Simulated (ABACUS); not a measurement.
# A series of single points on MnN

System: MnN (F-43m, 2 atoms in the cell).
Method: Kohn-Sham DFT of a periodic cell, PBE, PseudoDojo NC SR 0.4.1 PBE standard, spin-polarised (ABACUS 3.10.1).

The 6 runs differ only in the geometry, by an even scaling of the cell at fixed fractional positions. The structure derives from a Materials Project entry.

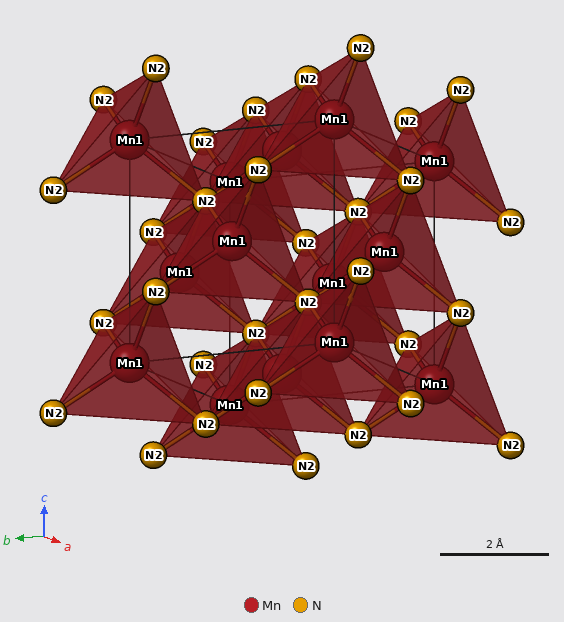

Figure 1. The structure of run 4 (polyhedral view of the cell 4 times as large as that of the calculation, set on its symmetry axes, seen at an oblique angle; polyhedra are completed across the faces of the cell; atoms are numbered from 1 in the order of the input).

## Input file of run 4
```
INPUT_PARAMETERS
suffix              MnN
calculation         scf
basis_type          pw
pseudo_dir          ./
symmetry            1
dft_functional      pbe
ecutwfc             97
pseudo_rcut         10
nspin               2
nbands              16
ks_solver           dav
smearing_method     fd
smearing_sigma      0.00367493
scf_thr             1e-08
scf_nmax            100
mixing_type         broyden
mixing_beta         0.4
cal_force           1
cal_stress          1
kpar                4
```

## File STRU of run 4
```
ATOMIC_SPECIES
Mn 54.9380 Mn.upf
N 14.0070 N.upf

LATTICE_CONSTANT
1.8897261246

LATTICE_VECTORS
0.0000000000 2.1294791468 2.1294791468
2.1294791468 0.0000000000 2.1294791468
2.1294791468 2.1294791468 0.0000000000

ATOMIC_POSITIONS
Direct

Mn
0.0
1
0.0000000000 0.0000000000 0.0000000000 1 1 1 mag 4

N
0.0
1
0.7500000000 0.7500000000 0.7500000000 1 1 1 mag 0
```

## File KPT of run 4
```
K_POINTS
0
Gamma
11 11 11 0 0 0
```

Command:
```bash
OMP_NUM_THREADS=1 mpirun -np 4 abacus > log
```

Run 5 differs from it as follows:
```diff
-0.0000000000 2.1294791468 2.1294791468
-2.1294791468 0.0000000000 2.1294791468
-2.1294791468 2.1294791468 0.0000000000
+0.0000000000 2.1433073210 2.1433073210
+2.1433073210 0.0000000000 2.1433073210
+2.1433073210 2.1433073210 0.0000000000
```

## Results, with one run withheld

| run | volume per atom (Å³) | free energy per atom, from the lowest run given (meV) | pressure (GPa) |
| --- | --- | --- | --- |
| 1 | 9.088 | 45.15 | 21.50 |
| 2 | 9.278 | 23.16 | 15.65 |
| 3 | 9.467 | 8.20 | 9.67 |
| 4 | 9.657 | 0.00 | 4.20 |
| 5 | 9.846 | ? | ? |
| 6 | 10.035 | 1.31 | −5.02 |

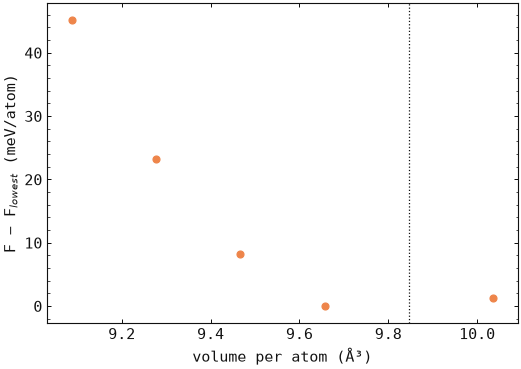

Figure 2. Free energy per atom of the runs given; the dotted line marks run 5.

What should run 5 give?

A cubic polynomial in V^(−2/3) (the Birch–Murnaghan form), fitted to the 5 runs given, misses them by at most 0.07 meV per atom. With x = V^(−2/3) − 0.22300 Å⁻², it reads F = 6.5818 + 3540.4 x + 3.5066e+05 x² − 9.4121e+05 x³ (meV per atom). At run 5 it gives −2.19 meV per atom, and the run itself gives −2.07. The slope of the fit gives a pressure −dF/dV of −0.63 GPa there, and the run prints −0.70 GPa. The two needn't agree exactly: the fit is approximate, and the printed stress is taken on a finite basis. The fit has its minimum at 9.821 Å³ per atom, where V d²F/dV² gives 251 GPa: the bulk modulus at this level, since symmetry fixes the shape and the positions.

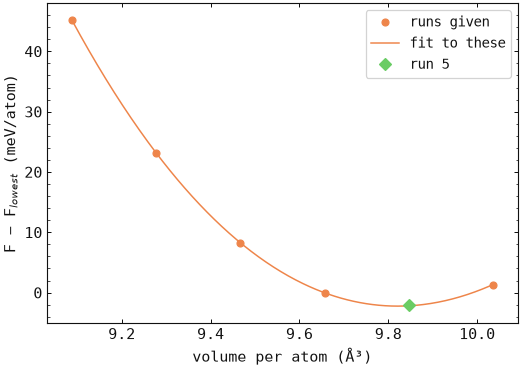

Figure 3. The fit and the withheld run.

## Some lines of the output (run 5)
```
[...]
 E_Fermi        1.1028821546         15.0054815250
 E_Fermi        1.0892445575         14.8199324970
 E_Fermi        1.0829365830         14.7341081010
 E_Fermi        1.0784496234         14.6730598839
 E_Fermi        1.0835792071         14.7428514507
 E_Fermi        1.0827207649         14.7311717462
 E_Fermi        1.0826031545         14.7295715737
 E_Fermi        1.0825040831         14.7282236391
 E_KS(sigma->0) -238.6260290764      -3246.6736865534
 E_Fermi        1.0824595620         14.7276178978
 final etot is -3246.681619 eV
 EFERMI = 14.727617898 eV
 TOTAL-PRESSURE: -6.987572 KBAR
 !FINAL_ETOT_IS -3246.6816189994265187 eV
```

Cost: 6 timed runs behind this (PBE equation of state; inputs of 2 atoms) took 12 to 17 s of wall time each (median 12 s), on 4 MPI ranks of AMD EPYC 9R14 (Zen 4). The hosts were shared with other jobs.
